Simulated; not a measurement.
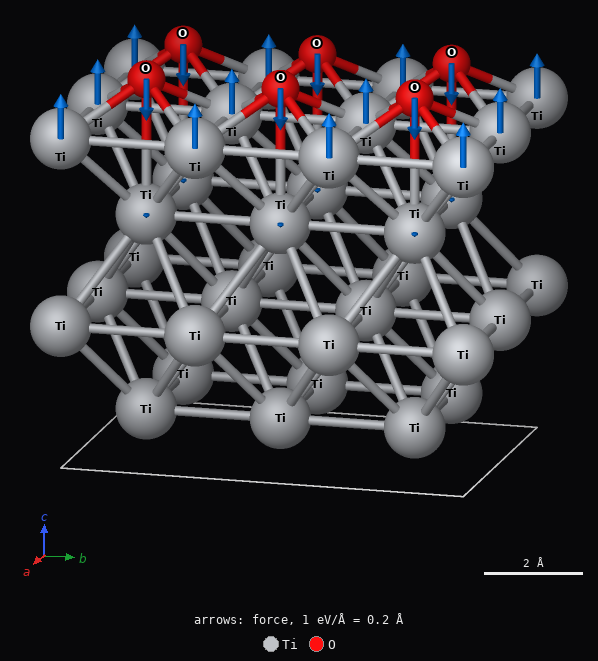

Starting geometry of a slab of composition Ti4O (cut from the Fm-3m phase) with the computed forces as blue arrows. A ball-and-stick model of the 2 × 3 repeat of the cell, outlined in the plane, without the vacuum, seen slightly off an axis.

Case: O put over a Ti atom of a lower plane. The slab is the (1 0 0) face of Ti with O on it. 2 atoms are held fixed.

The calculation used DFT PBEsol, scalar-relativistic, plane waves, PAW. Set-up: plane-wave cutoff 420 eV; k-point mesh 10 × 10 × 1; occupations gaussian; smearing width 0.1 eV; no spin polarisation; dipole correction; atoms relaxed in a fixed cell; force threshold 0.03 eV/Å; at most 70 steps.

Question: Is this structure relaxed? If not, where do the atoms go?

Answer: It isn't relaxed: the largest force vector, on a Ti atom, is 4.79 eV/Å. The final displacements follow the starting forces only in part (cosine between the two patterns 0.76). The O atom moves most: 0.57 Å along the normal (−c). By element the largest moves are O 0.57 Å, Ti 0.06 Å. The cell stays as it was. Among the contacts that change: O–Ti 2.872 → 2.332 Å, O–Ti 2.261 → 2.061 Å, Ti–Ti 2.760 → 2.825 Å, Ti–Ti 2.940 → 2.916 Å. Bond angles that change, for instance: Ti–O–Ti 127.5° → 159.6°, Ti–O–Ti 78.7° → 88.2°. Over 4 geometry steps the energy falls by 1.441 eV per cell of the calculation. The largest force component left free by the constraints goes from 4.8 to 0.0053 eV/Å.

Limits of the set-up: the periodic images lie only 2.9 Å apart, so the values are limited by the cell's size.

The PBEsol relaxation behind this (5 atoms in its input) took 1.7 min (wall time) on one thread of Intel Xeon Platinum 8375C (Ice Lake), with a peak memory of 0.51 GiB. The command was `dft run input.yaml --threads 1 --pin off --max-ram 2560MiB --backend cpu --events-out ev --progress --plain --runs-dir out`. The host was shared with other jobs. The program was a development build.
